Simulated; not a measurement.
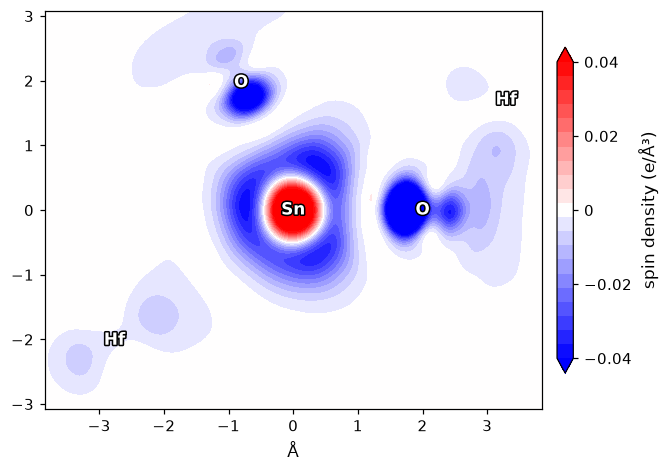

Figure 1: Sn on a hafnium site in HfO2 (48-site supercell, charge −1 at the neutral defect's positions). Spin density (up less down): a map on a plane through the defect site (centre) and two of its neighbours; periodic copies of the defect may show near the edges.

Host space group P2_12_12; k mesh 2×2×2, Gaussian smearing of 0.05 eV; spin-polarised; the charge is compensated by a uniform background, with no correction for the cell's size. The host cell comes from a database of computed structures, not from a measurement. Periodic copies of the defect are only 8.7 Å apart, so its states may overlap. The defect started at one place with small seeded moments; other sites and spin states weren't tried.

Theory: DFT PBE, scalar-relativistic, plane waves, PAW.

Core electrons are frozen (PAW), so the fields are smoothed inside the atomic spheres.

Question: How large is the moment, and where does it sit?

Answer: The supercell carries 0.6 μB, not a whole number, so levels are partly filled under the smearing.
- The unpaired spin is partly localised: about 50 % of it stands above the even share that like atoms far from the site hold, and about 55 % lies on the eight atoms within 2.3 Å of the site, out of 48. The largest shares are on the Sn atom at the site (20 %) and one O atom 2.0 Å from the site (10 %).
- Shares are sums over atomic cells sized by the Bader volumes, so neighbours' cells catch the tails of the central atom's orbitals, and their own moments can be near zero or opposite.
- The cell has no gap at its Fermi level, so the moment rests on partly filled levels; PBE's spreading of carriers and the small cell can cause this, and an isolated defect may keep a whole moment.
- The cell has no gap at its Fermi level, and in so small a cell a shallow state also piles up near the site, so this doesn't show a bound level.

Time and hardware: 3 timed runs behind this (inputs of 48 atoms) took 9.8 s to 2.8 min of wall time each, on 4 threads of Intel Xeon 6975P-C (Granite Rapids). Launch command: `dft run input.yaml --threads 4 --pin off --max-ram 10240MiB --backend cpu --events-out ev --progress --plain --runs-dir out`. The machines were shared, so the times are rough. The program was a development build.
